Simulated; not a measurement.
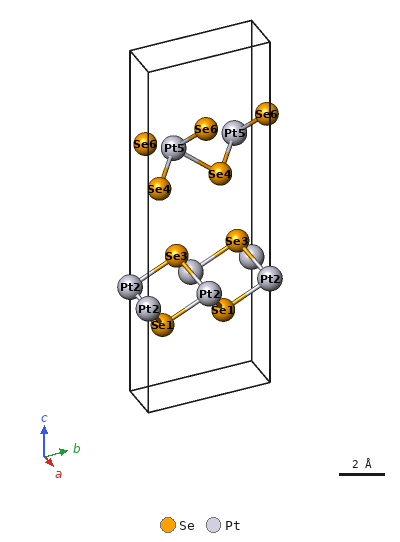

The input geometry (ball-and-stick view of the 1 × 2 repeat of the cell, with the vacuum cut short, seen slightly off an axis; atoms are numbered from 1 in the order of the input). Near neighbours in the crystal (not all of them lie inside the picture): Se has 3 Pt at 2.52 Å; Pt has 6 Se at 2.52 Å.

PtSe₂: single-point calculation

PtSe₂ (slab, 6 atoms in the cell), computed with DFT PBE+D3(BJ), scalar-relativistic, plane waves, PAW, PAW set soft_1, no spin polarisation.

The structure derives from an entry of the Crystallography Open Database. Figures and captions count atoms from 1; the log counts them from 0 in places.

## Input
```yaml
crystal:
  lattice:
    - [3.7070358307, 0.0, 0.0]
    - [-1.8535179153, 3.2103872021, 0.0]
    - [0.0, 0.0, 22.7981611688]
  atoms:
    - { symbol: Se, position: [0.6666666667, 0.3333333333, 0.1973843402] }
    - { symbol: Pt, position: [0.0, 0.0, 0.2554828983] }
    - { symbol: Se, position: [0.3333333333, 0.6666666667, 0.3135814565] }
    - { symbol: Se, position: [0.5, 1.3333333333, 0.4675412418] }
    - { symbol: Pt, position: [1.1666666667, 1.6666666667, 0.5256398] }
    - { symbol: Se, position: [0.8333333333, 1.0, 0.5837383581] }
basis:
  ecutwfc: 420
kpoints:
  mp_grid: { grid: [9, 9, 1] }
hamiltonian:
  xc: pbe
  pseudopotentials: { kind: paw, paw: { folder: soft_1 } }
  dispersion: d3bj
scf:
  occupations: { method: gaussian, width: 0.05 }
output:
  forces: true
  eigenvalues: true
efield:
  axis: 3
  dipole_correction: true
  ramp_width: 0.04
```

Launched with:
```bash
dft run input.yaml --threads 2 --pin off --max-ram 6144MiB --backend cpu --events-out ev --progress --plain --runs-dir out
```

## The program's output
```
Engine: dft, aarch64-unknown-linux-gnu
Pseudopotentials: kind: paw
Pseudopotential: Se, paw, valence charge 16, recommended cutoff 420 eV (normal), [file]
Pseudopotential: Pt, paw, valence charge 18, recommended cutoff 420 eV (normal), [file]
Functional definition: PBE
  parameter kappa = 0.804
  parameter beta = 0.06672455060314922
  exchange = pbe_x(kappa = kappa, mu = beta*pi^2/3)
  correlation = pbe_c(beta = beta)
Crystal: 6 atoms, lattice volume = 271.321 Å³
Basis set: ecut = 420 eV, 5357 PW (Γ), exchange–correlation on 50×50×320 points (8 copies of the dense FFT grid, shifted against one another)
Bands: 60, of which v1, the nominal top of the filled ones, is band 50 counted from 1 (49 counted from 0)
Symmetry: 1 space group operations
Space group: P1 (ITA 1), of the structure as read, at distance tolerance 6.5e-5 Å
k-points: 41 of 81 (time reversal used)
Non-local potential: Se, projectors of the file, l = 0: 2, l = 1: 2, l = 2: 3, l = 3: 1
Non-local potential: Pt, projectors of the file, l = 0: 3, l = 1: 2, l = 2: 2, l = 3: 1
PAW form: soft (Blöchl's): semilocal exchange-correlation on the pseudo side does not see the compensation charge
PAW one-centre angular grid: Se, 590 points (default); XC on 64 Gauss nodes
PAW one-centre angular grid: Pt, 590 points (default); XC on 64 Gauss nodes
Initial density: superposition of atomic densities (neutral atoms: chi_scale 0, normalization atom)
Initial wavefunctions: pseudopotential atomic-orbital guess
Functional: x = pbe(κ = 0.804, μ = 0.2195149727645171), c = pbe(β = 0.06672455060314922)
SCF iter   1: F=—  HF=-46931.786454 eV  |F-HF|=—  |Δ(HF+E_count)|=         —  Δρ=5.44e-2  dr2=8.82e0  ethr=3.10e-3  p=0.000 e·Å  D=2.93e-7 V/Å  ΔV_dip=-0.00 eV  dr2_dipole=2.06e-5  V_vac-E_F(+/−)=4.80/4.80 eV  ⟨swp⟩=7.5  Hψ=9599  notcnv=0  defer=9
efield: sawtooth ramp at fractional position 0.8706 (placed from the atoms, in the widest stretch of the axis that holds none; the zero of the levels goes with the place), width 0.0400; the density the first Hamiltonian is built on has a dipole p = 0.000 e·Å; the dipole correction subtracts the counter field D = 2.93e-7 V/Å, which shifts the + side's vacuum level by -0.00 eV against the − side's; the planar-averaged density in the ramp window peaks in size at 7.9e-6 e/Å³
preconditioner: auto → Resta (q_TF=auto, 2.310 Å⁻¹)  ε∞=3.5  [insulator: Δε(μ)=1.277 eV  Ē_g=9.430 eV  σ=0.050 eV  W_gap=1.00  n_scr=70 (ndim 8)  ℏωp=15.0 eV  f_vac=0.496  D(μ)=0.00/eV (n_scr^D=0)  ε∞_Penn≈3.5  vacuum switching on, ρ_ref=6.4e-3 e/Å³]
SCF iter   2: F=—  HF=-46930.585705 eV  |F-HF|=—  |Δ(HF+E_count)|=    1.20e0  Δρ=2.22e-2  dr2=2.25e0  ethr=3.10e-3  p=0.001 e·Å  D=7.78e-4 V/Å  ΔV_dip=-0.02 eV  dr2_dipole=2.66e-5  V_vac-E_F(+/−)=5.47/5.48 eV  ⟨swp⟩=3.0  Hψ=5132  notcnv=0  defer=246
SCF iter   3: F=—  HF=-46930.208787 eV  |F-HF|=—  |Δ(HF+E_count)|=   3.77e-1  Δρ=1.16e-2  dr2=1.71e-1  ethr=2.25e-3  p=0.000 e·Å  D=2.46e-4 V/Å  ΔV_dip=-0.01 eV  dr2_dipole=1.74e-5  V_vac-E_F(+/−)=5.19/5.20 eV  ⟨swp⟩=2.0  Hψ=3267  notcnv=0  defer=246
SCF iter   4: F=—  HF=-46930.192049 eV  |F-HF|=—  |Δ(HF+E_count)|=   1.67e-2  Δρ=1.15e-3  dr2=1.21e-2  ethr=1.71e-4  p=0.005 e·Å  D=3.07e-3 V/Å  ΔV_dip=-0.07 eV  dr2_dipole=9.84e-4  V_vac-E_F(+/−)=4.94/5.01 eV  ⟨swp⟩=2.0  Hψ=3248  notcnv=0  defer=246
SCF iter   5: F=—  HF=-46930.192076 eV  |F-HF|=—  |Δ(HF+E_count)|=   2.72e-5  Δρ=8.74e-4  dr2=1.31e-2  ethr=1.21e-5  p=-0.003 e·Å  D=-2.10e-3 V/Å  ΔV_dip=0.05 eV  dr2_dipole=1.68e-3  V_vac-E_F(+/−)=4.95/4.90 eV  ⟨swp⟩=2.1  Hψ=4053  notcnv=0  defer=246
SCF iter   6: F=—  HF=-46930.191416 eV  |F-HF|=—  |Δ(HF+E_count)|=   6.60e-4  Δρ=3.77e-4  dr2=6.78e-4  ethr=1.21e-5  p=0.001 e·Å  D=7.18e-4 V/Å  ΔV_dip=-0.02 eV  dr2_dipole=3.47e-6  V_vac-E_F(+/−)=4.94/4.95 eV  ⟨swp⟩=2.0  Hψ=2373  notcnv=0  defer=246
SCF iter   7: F=—  HF=-46930.191692 eV  |F-HF|=—  |Δ(HF+E_count)|=   2.76e-4  Δρ=1.83e-4  dr2=4.13e-4  ethr=6.78e-7  p=-0.000 e·Å  D=-9.04e-5 V/Å  ΔV_dip=0.00 eV  dr2_dipole=1.61e-4  V_vac-E_F(+/−)=4.94/4.94 eV  ⟨swp⟩=2.0  Hψ=3102  notcnv=0  defer=246
SCF iter   8: F=—  HF=-46930.191722 eV  |F-HF|=—  |Δ(HF+E_count)|=   3.01e-5  Δρ=9.96e-5  dr2=1.32e-4  ethr=4.13e-7  p=0.002 e·Å  D=1.17e-3 V/Å  ΔV_dip=-0.03 eV  dr2_dipole=2.41e-5  V_vac-E_F(+/−)=4.92/4.95 eV  ⟨swp⟩=2.0  Hψ=2691  notcnv=0  defer=246
SCF iter   9: F=—  HF=-46930.191721 eV  |F-HF|=—  |Δ(HF+E_count)|=   7.80e-7  Δρ=4.67e-5  dr2=1.71e-5  ethr=1.32e-7  p=0.001 e·Å  D=9.18e-4 V/Å  ΔV_dip=-0.02 eV  dr2_dipole=1.80e-6  V_vac-E_F(+/−)=4.92/4.94 eV  ⟨swp⟩=1.9  Hψ=2335  notcnv=0  defer=246
SCF iter  10: F=—  HF=-46930.191772 eV  |F-HF|=—  |Δ(HF+E_count)|=   5.12e-5  Δρ=1.24e-5  dr2=7.63e-7  ethr=1.71e-8  p=0.001 e·Å  D=8.40e-4 V/Å  ΔV_dip=-0.02 eV  dr2_dipole=3.46e-8  V_vac-E_F(+/−)=4.92/4.94 eV  ⟨swp⟩=2.0  Hψ=3128  notcnv=0  defer=246
SCF iter  11: F=—  HF=-46930.191773 eV  |F-HF|=—  |Δ(HF+E_count)|=   4.74e-7  Δρ=9.60e-6  dr2=4.58e-7  ethr=7.63e-10  p=0.001 e·Å  D=8.28e-4 V/Å  ΔV_dip=-0.02 eV  dr2_dipole=1.82e-9  V_vac-E_F(+/−)=4.92/4.94 eV  ⟨swp⟩=2.0  Hψ=4100  notcnv=0  defer=246
SCF iter  12: F=-46930.191772 eV  HF=-46930.191772 eV  |F-HF|=1.25e-8  |Δ(HF+E_count)|=   2.76e-8  Δρ=1.57e-6  dr2=1.14e-8  ethr=1.00e-10  p=0.001 e·Å  D=8.25e-4 V/Å  ΔV_dip=-0.02 eV  dr2_dipole=6.45e-10  V_vac-E_F(+/−)=4.92/4.94 eV  ⟨swp⟩=12.9  Hψ=12173  notcnv=0
SCF 1 converged in 12 iterations: F = -46930.191772 eV  dr2 = 1.14e-8
  greatest PAW one-centre occupation: 1.000 electrons in one spin orbital (limit 2), on the Pt atom at site 1 (counted from 0), in its partial waves of l = 0
```

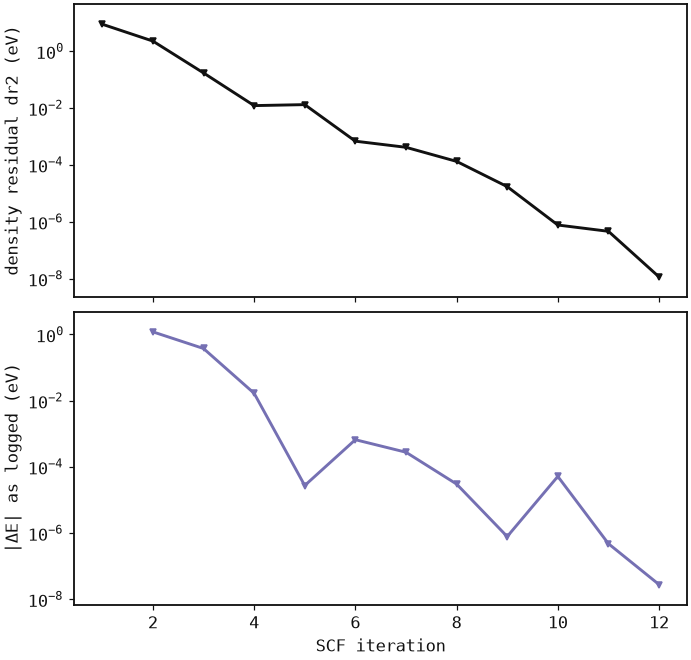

Convergence of the self-consistent field: density residual dr2 and size of the energy change against the SCF iteration. The residual falls almost steadily, with no more than small rises.

```
SCF converged after 12 iterations
Free energy (F): -46930.191772 eV
Harris-Foulkes:  -46930.191772 eV  (|F-HF|=1.25e-8)
Internal energy: -46930.191772 eV  (E = F + TS)
E sigma→0 (E₀):  -46930.191772 eV
Fermi energy:    2.932372 eV
Dipole field:    D = 0.000796 V/Å  (p = 0.001193 e·Å, saw-weighted, corrected)
Work function:   Φ+ = 4.9241 eV   Φ− = 4.9422 eV
Levels:          The Fermi level and band energies are counted from a zero that moves with the ramp; work functions are not
--- Per-component energies (eV) ---
  E_band       = -2908.581785
  E_kinetic    = 1633.068821
  E_local      = -89756.466081  (includes V_loc(G=0)·N_el)
  E_nonlocal   = -1008.934541
  E_hartree    = 44258.576366
  E_xc         = -804.390750
  E_vxc        = -903.346919  (∫ρ·V_xc dr)
  E_paw        = -27488.943526  (= ΣΔE_a)
  E_vpaw       = -1390.059708  (= ΣTr[D̂ρ^β])
  E_aug_tail   = 0.000776  (compensation charges beyond the density's cutoff)
  E_efield     = 0.000000  (sawtooth field / dipole correction)
  E_vefield    = 0.000001  (∫n·V_field dr)
  E_ewald      = 26238.960764
  E_disp       = -2.063601  (pairwise vdW)
  E_smearing   = -0.000000  (= −TS)
  E_closure    = -0.000000  (closes the sum)
  Σ components = -46930.191772   (vs F -46930.191772, Δ=0.00e0)
--- Forces (eV/Å), atoms counted from 1 ---
  atom   1  Se    -0.01280334     0.00382120    -0.00313294
  atom   2  Pt     0.01548617    -0.00393262     0.07820143
  atom   3  Se    -0.02162129     0.01213887     0.07458684
  atom   4  Se     0.01714827    -0.01250961    -0.08240773
  atom   5  Pt    -0.00068306     0.00599304    -0.06739750
  atom   6  Se     0.00247640    -0.00551017     0.00015981
  max |Σ_I F_I| component: 9.91e-6 eV/Å
--- Band table (eV; the first three rows and the last of 41) ---
  k-point 0: bands = ["-96.3325", "-96.3175", "-50.4814", "-50.4807", "-50.4665", "-50.4651", "-50.4343", "-50.4195", "-45.1942", "-45.1941", "-45.1779", "-45.1778", "-45.1775", "-45.1774", "-45.1646", "-45.1641", "-45.1604", "-45.1603", "-45.1527", "-45.1474", "-45.1470", "-45.1451", "-45.1447", "-45.1355", "-45.1325", "-45.1274", "-45.1268", "-45.1146", "-11.8709", "-11.8188", "-10.1310", "-10.0299", "-3.1116", "-2.8931", "-2.8918", "-2.8767", "-2.8749", "-2.8190", "-0.6742", "-0.6737", "-0.6585", "-0.6580", "0.7082", "0.9717", "1.2493", "2.0260", "2.1712", "2.1929", "2.2108", "2.2345", "5.1165", "5.1533", "5.1738", "5.2109", "6.7432", "7.1382", "7.6593", "7.7285", "7.8600", "8.6019"]
  k-point 1: bands = ["-96.3324", "-96.3175", "-50.4821", "-50.4816", "-50.4676", "-50.4656", "-50.4342", "-50.4194", "-45.1942", "-45.1940", "-45.1779", "-45.1778", "-45.1775", "-45.1774", "-45.1646", "-45.1640", "-45.1604", "-45.1603", "-45.1527", "-45.1474", "-45.1469", "-45.1451", "-45.1448", "-45.1354", "-45.1324", "-45.1274", "-45.1268", "-45.1145", "-11.7379", "-11.6861", "-10.1336", "-10.0398", "-3.0118", "-2.9090", "-2.8834", "-2.8146", "-2.7976", "-2.6821", "-0.8713", "-0.8545", "-0.7649", "-0.7493", "0.4511", "0.5398", "1.3813", "1.9566", "2.0717", "2.1856", "2.2125", "2.4182", "4.3567", "4.4152", "4.9589", "5.0012", "7.2076", "7.4555", "8.0827", "8.4477", "8.4848", "8.8875"]
  k-point 2: bands = ["-96.3324", "-96.3174", "-50.4850", "-50.4825", "-50.4705", "-50.4667", "-50.4340", "-50.4192", "-45.1942", "-45.1939", "-45.1779", "-45.1777", "-45.1775", "-45.1773", "-45.1645", "-45.1640", "-45.1605", "-45.1602", "-45.1526", "-45.1474", "-45.1469", "-45.1451", "-45.1449", "-45.1353", "-45.1323", "-45.1275", "-45.1268", "-45.1144", "-11.3699", "-11.3197", "-10.1434", "-10.0688", "-3.0005", "-2.8930", "-2.6343", "-2.6171", "-2.5690", "-2.3824", "-1.5767", "-1.5463", "-0.8875", "-0.8714", "-0.0032", "0.0266", "1.5512", "1.7879", "1.8769", "1.9637", "1.9907", "2.2169", "3.4460", "3.8181", "4.7356", "4.7891", "7.8723", "7.9439", "8.1655", "8.2404", "9.0114", "9.5206"]
  k-point 40: bands = ["-96.3323", "-96.3174", "-50.4901", "-50.4842", "-50.4752", "-50.4687", "-50.4337", "-50.4189", "-45.1942", "-45.1937", "-45.1780", "-45.1775", "-45.1775", "-45.1770", "-45.1644", "-45.1640", "-45.1605", "-45.1600", "-45.1525", "-45.1473", "-45.1469", "-45.1452", "-45.1447", "-45.1352", "-45.1322", "-45.1276", "-45.1267", "-45.1143", "-10.5931", "-10.5446", "-10.1793", "-10.1293", "-3.4795", "-3.4303", "-2.6049", "-2.5715", "-2.1772", "-2.0702", "-1.5697", "-1.4188", "-1.0059", "-0.9862", "-0.0033", "0.0254", "0.2294", "0.3299", "0.7756", "0.9145", "1.4810", "1.6620", "4.0280", "4.1951", "4.5308", "4.6705", "7.2273", "7.6590", "9.0018", "9.2974", "9.6301", "9.8255"]
```

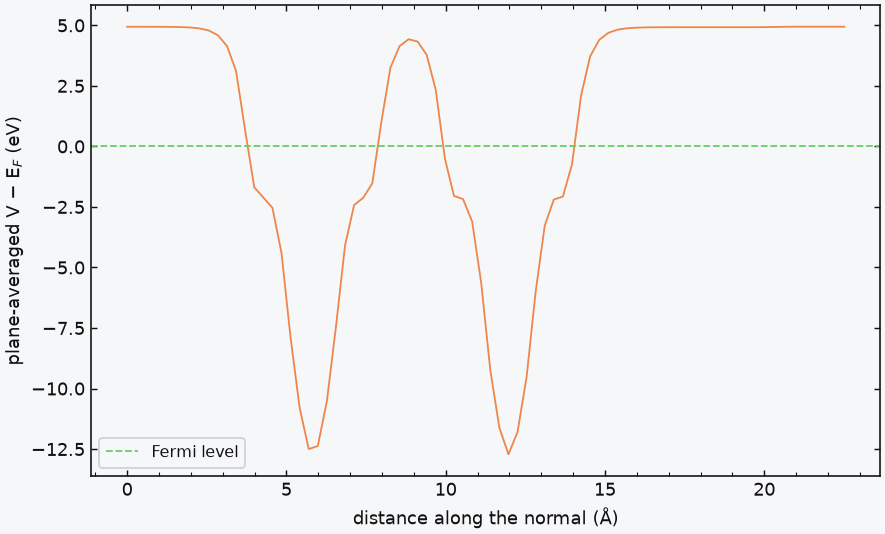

Plane average of the electrostatic potential energy of an electron across the cell, from the Fermi level. The vacuum level lies 4.92 eV above the Fermi level.

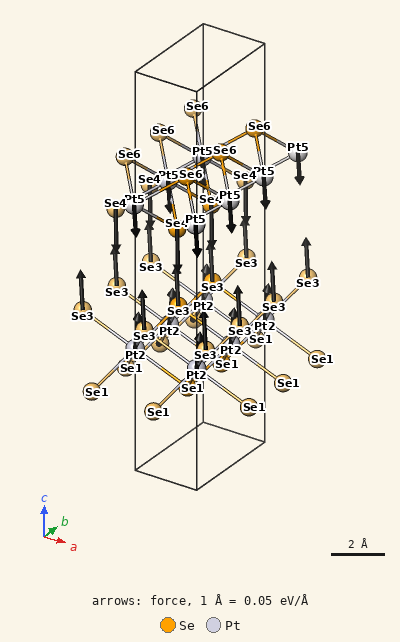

Forces on the atoms as black arrows (ball-and-stick view of the 1 × 2 repeat of the cell, with the vacuum cut short, seen slightly off an axis; neighbours outside the cell are drawn fainter; atoms are numbered from 1 in the order of the input). The largest act on Se4 (0.09 eV/Å); Pt2 (0.08 eV/Å); Se3 (0.08 eV/Å); Pt5 (0.07 eV/Å). The geometry is not a stationary point of this energy.

## Key numbers

```tsv
quantity	value
outcome	converged
electrons treated	100
free energy	−46930.1918 eV
vacuum level above the Fermi level, top face	4.92 eV
vacuum level above the Fermi level, bottom face	4.94 eV
Fermi energy	2.932 eV
gap on the k-point mesh	0.99 eV
vacuum level above the Fermi level (upper face)	4.92 eV
largest force (length of the vector)	0.085 eV/Å
hardware	2 threads of Arm Neoverse V1, 24 GiB of memory available, shared host
wall time	47 s (CPU time 94 s)
peak memory	0.78 GiB
```

## Notes

Spin–orbit coupling is left out, which matters for Pt.
